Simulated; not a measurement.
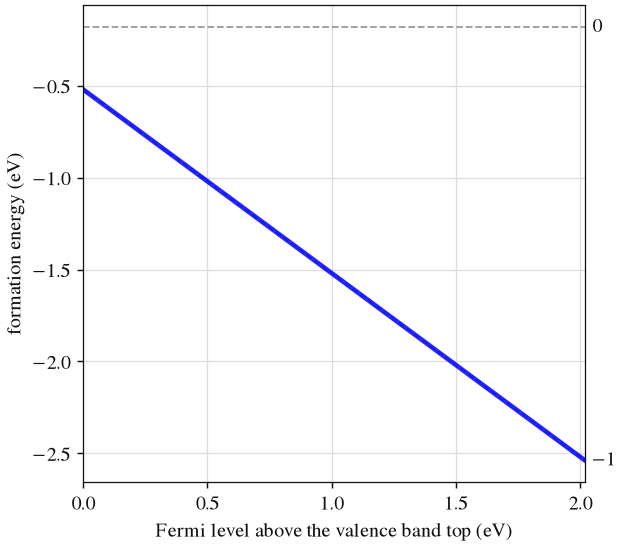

The figure shows the formation energy of each charge state against the Fermi level for interstitial (added F) in ZnS. The thick line follows the lowest charge state; the axis spans the host's computed gap.

Structure:
```xyz
2
Lattice="0.0000 2.7212 2.7212 2.7212 0.0000 2.7212 2.7212 2.7212 0.0000" Properties=species:S:1:pos:R:3 pbc="T T T"
Zn    0.0000    0.0000    0.0000
S     1.3606    1.3606    1.3606
```

How it was computed, with an electronic-structure code: charge states of a point defect in a periodic supercell, each relaxed, energies over the elements' standard states with the Fermi level at the host's valence band top, point-charge and potential alignment terms added, no band filling term, levels over that top; plane waves with PAW datasets; energies extrapolated to zero smearing. Level: PBE, allowed.

host atoms in supercell 32; wave cutoff 420 eV; k mesh 2×2×2; occupations Gaussian; smearing width 0.01 eV; k shift (0.5, 0.5, 0.5) (mesh steps); start displacement 0.06 Å; defect kind interstitial; removed element none; added element F; defect place (0.5, 0.5, 0.5) (fraction of the host cell vector); host gap 2.018 eV; static dielectric xx yy zz (9.37, 9.37, 9.37).

**At which Fermi levels does the stable charge change?**

Charge −1 is the lowest at every Fermi level in the gap, so no transition level lies inside it.

**Which charge is stable in p-type, intrinsic and n-type conditions?**

The lowest state is −1 at the valence band top, −1 at mid-gap and −1 at the conduction band bottom, 2.02 eV higher.

Note: a crossing between the sampled k points may be missed; charged cell in a neutralising background; coarse k mesh; potential alignment in doubt; random start near the defect, other minima possible; small supercell.

Wall times: PBE single point (32 atoms), 16 s; PBE relaxation (2 runs, 33 atoms), 3 to 16 min each. They ran on 4 threads of Arm Neoverse V1. Launch command of the longest: `dft run input.yaml --threads 4 --pin off --max-ram 10240MiB --backend cpu --events-out ev --progress --plain --runs-dir out`. Each time covers all that its run computed. The machines were shared with other jobs. The program was a development build.
